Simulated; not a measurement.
# Calculations on AlGa3N4

### Vibrations

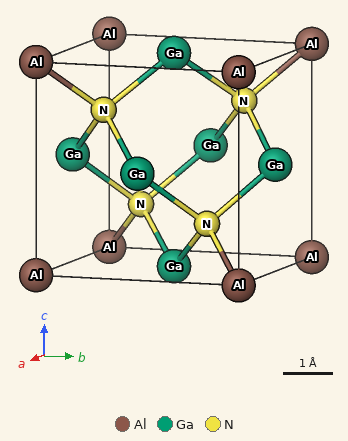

Phonons of a crystal of AlGa$_{3}$N$_{4}$ relaxed at 6 GPa, at the zone centre. Style: ball-and-stick. Shown: the cell of the calculation, slightly off an axis.

Method: DFT PBEsol, scalar-relativistic, plane waves, PAW.

Input file:
```yaml
crystal:
  lattice:
    - [4.4239671855, 0.0, 0.0]
    - [0.0, 4.4239671855, 0.0]
    - [0.0, 0.0, 4.4239671855]
  atoms:
    - { symbol: Al, position: [0.0, 0.0, 0.0] }
    - { symbol: Ga, position: [0.5, 0.5, 0.0] }
    - { symbol: Ga, position: [0.5, 0.0, 0.5] }
    - { symbol: Ga, position: [0.0, 0.5, 0.5] }
    - { symbol: "N", position: [0.755064704, 0.755064704, 0.244935296] }
    - { symbol: "N", position: [0.755064704, 0.244935296, 0.755064704] }
    - { symbol: "N", position: [0.244935296, 0.755064704, 0.755064704] }
    - { symbol: "N", position: [0.244935296, 0.244935296, 0.244935296] }
basis:
  ecutwfc: 420
kpoints:
  mp_grid: { grid: [6, 6, 6] }
hamiltonian:
  xc: pbesol
scf:
  occupations: { method: fixed }
output:
  eigenvalues: true
phonons:
  method: dfpt
  dielectric: true
  rigid_motions: translations
  eigenvectors: true
```

Command:
```bash
dft run input.yaml --threads 2 --pin off --max-ram 6144MiB --backend cpu --events-out ev --progress --plain --runs-dir out
```

Frequencies are those without the non-analytic (LO–TO) term.

**Which optical modes does it have, at what frequencies, and is it stable there?**

The calculation's cell holds 8 atoms, so there are 21 optical modes, in 8 levels. The optical modes span 2T₁ + 4T₂ + E + A₁. No level is unstable.

```
level  symmetry  frequency (cm⁻¹)                    activity
    1        T₁               189                      silent
    2        T₂               233  infrared- and Raman-active
    3        T₂               420  infrared- and Raman-active
    4        T₂               583  infrared- and Raman-active
    5        T₁               621                      silent
    6        T₂               681  infrared- and Raman-active
    7         E               697                Raman-active
    8        A₁               716                Raman-active
```

The modes drawn as arrows (one member of each degenerate set), 6 of the levels:

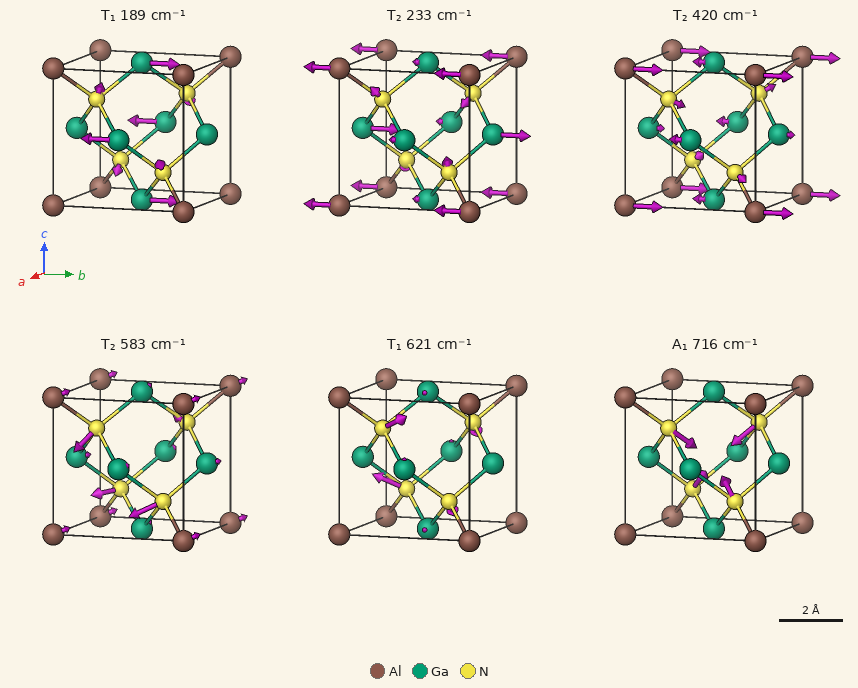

### One mode

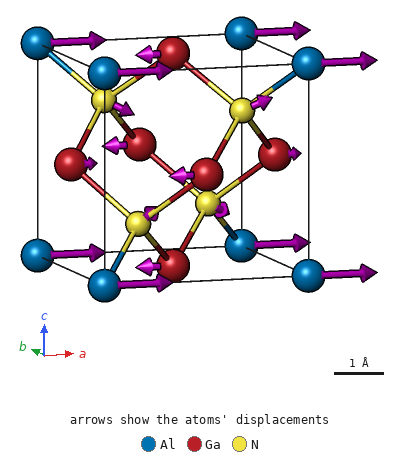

One vibrational mode of a crystal of AlGa3N4 at the zone centre. The purple arrows are the displacements of the atoms (eigenvector over the root of the mass), of arbitrary overall length and sign. Style: ball-and-stick. Shown: the cell of the calculation, slightly off an axis.

The calculation used an electronic-structure code, DFT PBEsol, scalar-relativistic, plane waves, PAW. Set-up: plane-wave cutoff 420 eV; k-point mesh 6 × 6 × 6; occupations fixed; no spin polarisation.

Frequencies are those without the non-analytic (LO–TO) term.

### Give the symmetry, activity and frequency of this mode.

This is the T₂ mode (triply degenerate; one member of the set is drawn) at 12.3 THz, optical level 3 of 8, counted from below, infrared- and Raman-active by symmetry. The kinetic energy is shared as Ga 47 %, Al 39 %, N 14 %. Its infrared intensity is 6.1 (D/Å)²/amu for the set.

### Softest mode

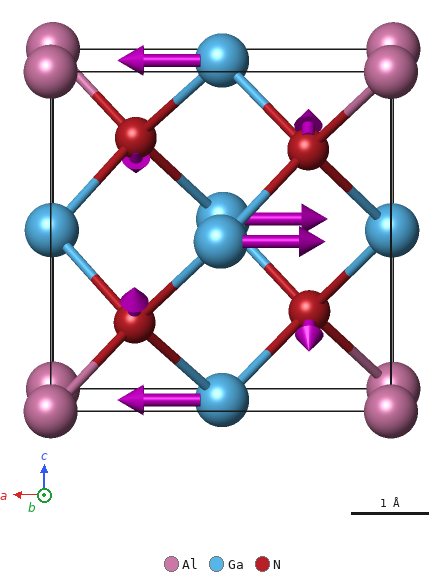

The lowest optical mode of a crystal of AlGa$_{3}$N$_{4}$ relaxed at 2 GPa, space group P-43m (No. 215), at the zone centre. Displacements are drawn as purple arrows; their common scale and sign are arbitrary. A ball-and-stick model of the cell of the calculation, seen from a free direction.

The calculation used DFT PBEsol, scalar-relativistic, plane waves, PAW.

Input
```yaml
crystal:
  lattice:
    - [4.452369079, 0.0, 0.0]
    - [0.0, 4.452369079, 0.0]
    - [0.0, 0.0, 4.452369079]
  atoms:
    - { symbol: Al, position: [0.0, 0.0, 0.0] }
    - { symbol: Ga, position: [0.5, 0.5, 0.0] }
    - { symbol: Ga, position: [0.5, 0.0, 0.5] }
    - { symbol: Ga, position: [0.0, 0.5, 0.5] }
    - { symbol: "N", position: [0.755041743, 0.755041743, 0.244958257] }
    - { symbol: "N", position: [0.755041743, 0.244958257, 0.755041743] }
    - { symbol: "N", position: [0.244958257, 0.755041743, 0.755041743] }
    - { symbol: "N", position: [0.244958257, 0.244958257, 0.244958257] }
basis:
  ecutwfc: 420
kpoints:
  mp_grid: { grid: [6, 6, 6] }
hamiltonian:
  xc: pbesol
scf:
  occupations: { method: fixed }
output:
  eigenvalues: true
phonons:
  method: dfpt
  dielectric: true
  rigid_motions: translations
  eigenvectors: true
```

Command:
```bash
dft run input.yaml --threads 2 --pin off --max-ram 6144MiB --backend cpu --events-out ev --progress --plain --runs-dir out
```

Frequencies are those without the non-analytic (LO–TO) term.

> Is this crystal at a minimum with respect to the drawn distortion?

Yes: this softest mode has a real frequency, and so have all others here. That speaks for this wave vector alone: the rest of the zone isn't judged here. This is the T₁ mode (triply degenerate; one member of the set is drawn) at 189 cm⁻¹, the lowest optical level, silent by symmetry (neither infrared- nor Raman-active). The Al atoms stay at rest; atoms of one kind move against one another, with no net shift of any sublattice; it mainly bends the Al–N, Ga–N bonds; the kinetic energy is shared as Ga 93 %, N 7 %.

### Softest mode

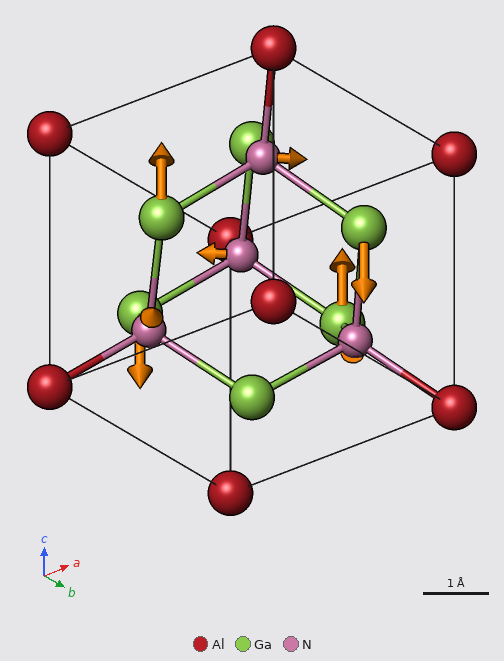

The lowest optical mode of solid AlGa$_{3}$N$_{4}$ at 0.98 times its rest volume, space group P-43m (No. 215), at the zone centre. The orange arrows give the relative displacements of the atoms. Style: ball-and-stick. Shown: the cell of the calculation, from a free direction.

Level of theory: DFT PBEsol, scalar-relativistic, plane waves, PAW. Set-up: plane-wave cutoff 420 eV; k-point mesh 6 × 6 × 6; occupations fixed; no spin polarisation.

Frequencies are those without the non-analytic (LO–TO) term.

Is the structure stable against all modes at this point?

Answer. Yes: this softest mode has a real frequency, and so have all others here. That speaks for this wave vector alone: the rest of the zone isn't judged here. This is the T₁ mode (triply degenerate; one member of the set is drawn) at 189 cm⁻¹, the lowest optical level, silent by symmetry (neither infrared- nor Raman-active). The Al atoms stay at rest; atoms of one kind move against one another, with no net shift of any sublattice; it mainly bends the Al–N, Ga–N bonds; the kinetic energy is shared as Ga 92 %, N 8 %.

Run times: 4 timed runs behind this (PBEsol phonon) took 1.8 to 5.2 min of wall time each, on 2 threads of Intel Xeon 6975P-C (Granite Rapids) or Intel Xeon at 2.5 GHz (Skylake/Cascade Lake). The hosts were shared with other jobs. The program was a development build.
